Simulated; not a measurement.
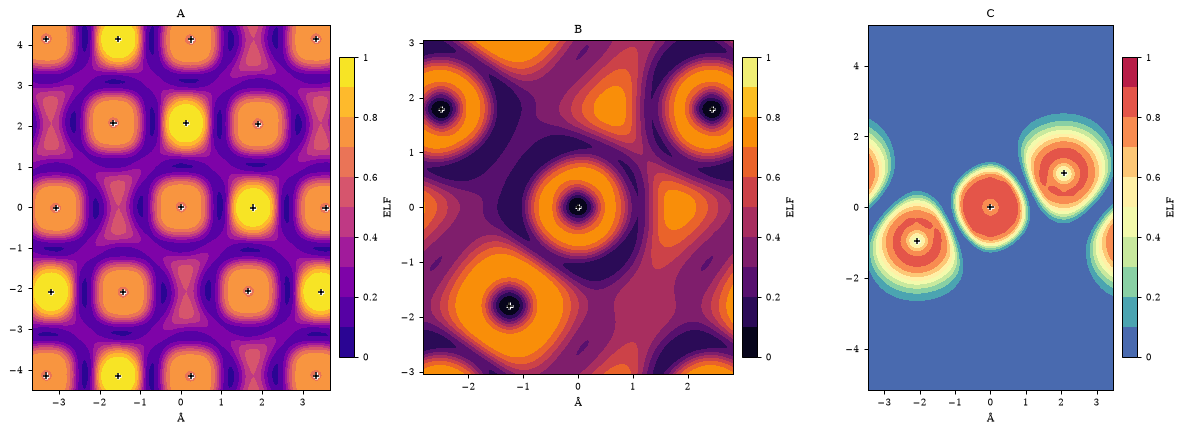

The ELF of 3 systems, each on a plane through atoms (crosses mark nuclei in the plane).

Method: DFT r2SCAN, scalar-relativistic, plane waves, PAW.

System 1: CaF₂ (slab), the (110) plane of the calculation cell, a cut from vacuum to vacuum. 

```yaml
crystal:
  lattice:
    - [3.59214, 0.00000, 0.00000]
    - [-1.79607, 3.11089, 0.00000]
    - [0.00000, 0.00000, 32.00000]
  atoms:
    - { symbol: Ca, position: [0.00000, 0.00000, 0.50000] }
    - { symbol: F, position: [0.33333, 0.66667, 0.53008] }
    - { symbol: F, position: [0.66667, 0.33333, 0.46992] }
```

System 2: V₂H, the (110) plane of the conventional cell. Space group I4₁/amd; a cell that goes back to a database of computed crystals (as listed there, or changed since), not necessarily the ambient phase; computed without spin polarisation.

```
V H
1.0
     5.85890    0.00000    0.00000
     0.00000    5.85890    0.00000
     0.00000    0.00000    6.63779
V H
16 8
Direct
  0.25188 0.00000 0.60662
  0.75188 0.50000 0.10662
  0.50000 0.25188 0.35662
  0.00000 0.75188 0.85662
  0.00000 0.24812 0.85662
  0.50000 0.74812 0.35662
  0.24812 0.50000 0.10662
  0.74812 0.00000 0.60662
  0.24812 0.00000 0.14338
  0.74812 0.50000 0.64338
  0.00000 0.74812 0.39338
  0.50000 0.24812 0.89338
  0.00000 0.25188 0.39338
  0.50000 0.75188 0.89338
  0.75188 0.00000 0.14338
  0.25188 0.50000 0.64338
  0.25000 0.50000 0.37500
  0.75000 0.00000 0.87500
  0.00000 0.25000 0.12500
  0.50000 0.75000 0.62500
  0.00000 0.75000 0.12500
  0.50000 0.25000 0.62500
  0.25000 0.00000 0.87500
  0.75000 0.50000 0.37500
```

System 3: Ta₂C, the (110) plane of the conventional cell. Space group P-3m1.

```
Ta C
1.0
     3.11016    0.00000    0.00000
    -1.55508    2.69348    0.00000
     0.00000    0.00000    4.94230
Ta C
2 1
Direct
  0.33333 0.66667 0.25356
  0.66667 0.33333 0.74644
  0.00000 0.00000 0.00000
```

Question: Which map belongs to which system?

Answer: Panel A is system 2, V₂H: the plane holds V and H. V–H (1.78 Å): the ELF climbs to about 1 towards the hydrogen. Panel B is system 3, Ta₂C: the plane holds Ta and C. Ta–C (2.19 Å): the ELF peaks at about 0.75 in the valence shell of C, 0.7 Å from its nucleus, and is about 0.25 at the midpoint. Panel C is system 1, CaF₂: the plane holds Ca and F. Ca–F (2.29 Å): the ELF peaks at about 0.80 in the valence shell of F, 0.6 Å from its nucleus, and drops to about 0.05 between the two atoms: a closed-shell, largely ionic contact.

Wall times: r2SCAN single point (3 atoms), 18 s on one thread; r2SCAN cell relaxation (2 runs, 3 to 12 atoms), 2.2 to 2.4 min each on 1 to 2 threads. They ran on Arm Neoverse V1. Launch command of the longest: `dft run input.yaml --threads 2 --pin off --max-ram 5120MiB --backend cpu --events-out ev --progress --plain --runs-dir out`. The times give a sense of scale, and aren't a controlled comparison. The hosts were shared with other jobs. The program was a development build.
